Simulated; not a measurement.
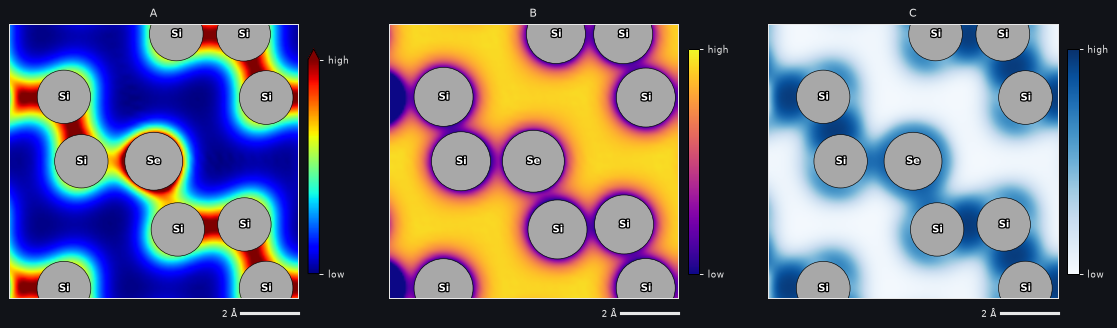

Si31Se (cell with a defect): 3 fields on the (100) plane of the calculation cell, with unlabelled colour scales. Grey discs cover the atomic cores.

These are results of an electronic-structure code, DFT PBEsol, scalar-relativistic, plane waves, PAW, not measurements.

```cif
data_structure
_symmetry_space_group_name_H-M 'P 1'
_symmetry_Int_Tables_number 1
_cell_length_a 9.4117
_cell_length_b 9.4117
_cell_length_c 9.4117
_cell_angle_alpha 109.471
_cell_angle_beta 109.471
_cell_angle_gamma 109.471
_cell_volume 641.77
loop_
_atom_site_label
_atom_site_type_symbol
_atom_site_fract_x
_atom_site_fract_y
_atom_site_fract_z
_atom_site_occupancy
Se1 Se 0.99928 0.99956 0.74973 1
Si1 Si 0.75039 0.25307 0.74961 1
Si2 Si 0.75032 0.99953 0.00320 1
Si3 Si 0.49923 0.49948 0.74971 1
Si4 Si 0.50166 0.24832 0.99844 1
Si5 Si 0.49922 0.99944 0.24965 1
Si6 Si 0.25287 0.75057 0.74962 1
Si7 Si 0.24799 0.50203 0.99853 1
Si8 Si 0.24811 0.24831 0.25207 1
Si9 Si 0.25274 0.99952 0.50079 1
Si10 Si 0.99922 0.75062 0.00316 1
Si11 Si 0.99925 0.49949 0.24973 1
Si12 Si 0.99914 0.25305 0.50072 1
Si13 Si 0.74562 0.74580 0.24709 1
Si14 Si 0.74555 0.49704 0.49604 1
Si15 Si 0.49670 0.74583 0.49598 1
Si16 Si 0.99909 0.99944 0.48106 1
Si17 Si 0.74852 0.24976 0.49894 1
Si18 Si 0.73060 0.99944 0.74956 1
Si19 Si 0.49824 0.49854 0.49943 1
Si20 Si 0.50018 0.25013 0.74960 1
Si21 Si 0.50009 0.99948 0.00031 1
Si22 Si 0.24949 0.74890 0.49900 1
Si23 Si 0.24983 0.50031 0.74963 1
Si24 Si 0.26787 0.26822 0.01827 1
Si25 Si 0.24986 0.99944 0.25054 1
Si26 Si 0.99927 0.73083 0.74957 1
Si27 Si 0.99913 0.50042 0.00037 1
Si28 Si 0.99926 0.25013 0.25055 1
Si29 Si 0.74859 0.74888 0.99985 1
Si30 Si 0.74893 0.49851 0.24872 1
Si31 Si 0.49834 0.74919 0.24869 1
```

### The panels show electron localisation function, electrostatic potential energy of an electron and valence pseudo-density in some order. Assign them.

Panel A: valence pseudo-density. Panel B: electrostatic potential energy of an electron (low next to the atoms, rising into the space between them). Panel C: electron localisation function. From the grid: Si–Si (2.33 Å): ρ at the midpoint is about 0.58 e/Å³; the ELF peaks at about 0.95 between the atoms. Si–Se (2.53 Å): ρ is about 0.45 e/Å³ halfway; the ELF peaks at about 0.85 between the atoms.

Cost: the PBEsol relaxation behind this (32 atoms in its input) took 3.1 min of wall time on 4 threads of Arm Neoverse V1, with a peak memory of 1.9 GiB. Command: `dft run input.yaml --threads 4 --pin off --max-ram 8192MiB --backend cpu --events-out ev --progress --plain --runs-dir out`. The host was shared with other jobs. The program was a development build.
